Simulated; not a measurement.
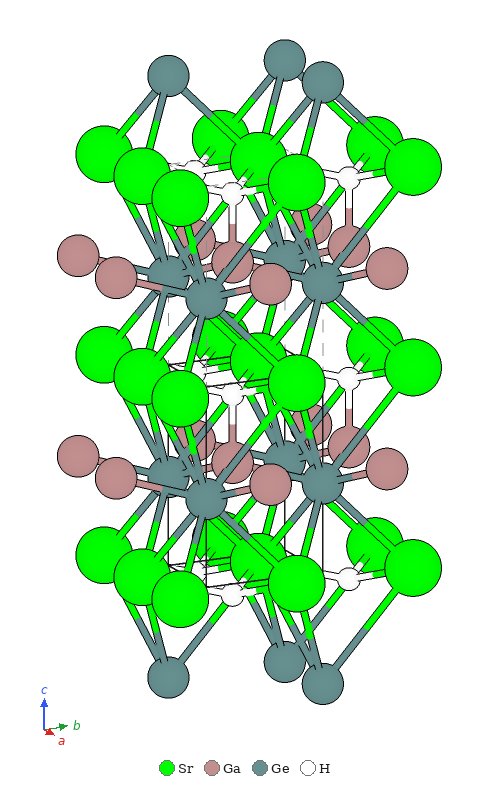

The crystal in a ball-and-stick representation, seen slightly off an axis. A 1×1×2 array of cells is drawn; the simulation cell has the solid edges. Every bond is drawn to its end, so some atoms lie outside the box.

The run was set up as follows:
```yaml
crystal:
  lattice:
    - [4.0531552994, 0.0, 0.0]
    - [-2.0265776497, 3.5101354548, 0.0]
    - [0.0, 0.0, 5.1011374291]
  atoms:
    - { symbol: Sr, position: [0.3333333333, 0.6666666667, 0.0037517322] }
    - { symbol: Ga, position: [0.6666666667, 0.3333333333, 0.5600014517] }
    - { symbol: Ge, position: [0.0, 0.0, 0.4412244901] }
    - { symbol: H, position: [0.6666666667, 0.3333333333, 0.900625336] }
kpoints:
  mp_grid: { grid: [12, 12, 6] }
  band_path:
    path:
      - [0.0, 0.0, 0.0]
      - [0.5, 0.0, 0.0]
      - [0.3333333333, 0.3333333333, 0.0]
      - [0.0, 0.0, 0.5]
      - [0.5, 0.0, 0.5]
      - [0.3333333333, 0.3333333333, 0.5]
      - [0.0, 0.5, 0.0]
    npoints: 1
hamiltonian:
  xc: r2scan
scf:
  occupations: { method: fixed }
  n_extra_bands: 5
output:
  forces: true
  stress: true
  eigenvalues: true
```
Run as:
```sh
dft run input.yaml --threads 4 --pin off --max-ram 4608MiB --backend cpu --events-out ev --progress --plain --runs-dir out
```

Run with an electronic-structure code, DFT, r2SCAN, plane waves, PAW and these settings: a basis cut at 500 eV, 12×12×6 k-mesh, no spin polarisation.

Question: Predict the gap.

Answer: A semiconductor at this level, with a gap of 0.70 eV, indirect; the smallest direct gap is 1.58 eV.

Question: What is the pressure at this volume?

Answer: The computed pressure is 5.0 GPa (compressed: it would expand). The stress isn't hydrostatic: its largest component is 7.4 GPa in size.

Provenance: a structure listed in the Materials Project. The cell was then strained or its atoms displaced on purpose. It went into a calculation with the program.

At this level of theory the run's own cell isn't at rest (compressed, at 5 GPa), so its distances can differ from those at equilibrium, the more so the softer the solid.

Cost: the r2SCAN single point behind this (4 atoms in its input) needed 12 s on 4 threads of Arm Neoverse V2, with a peak memory of 0.58 GiB. The host was shared, so the time is rough. The program was a development build.
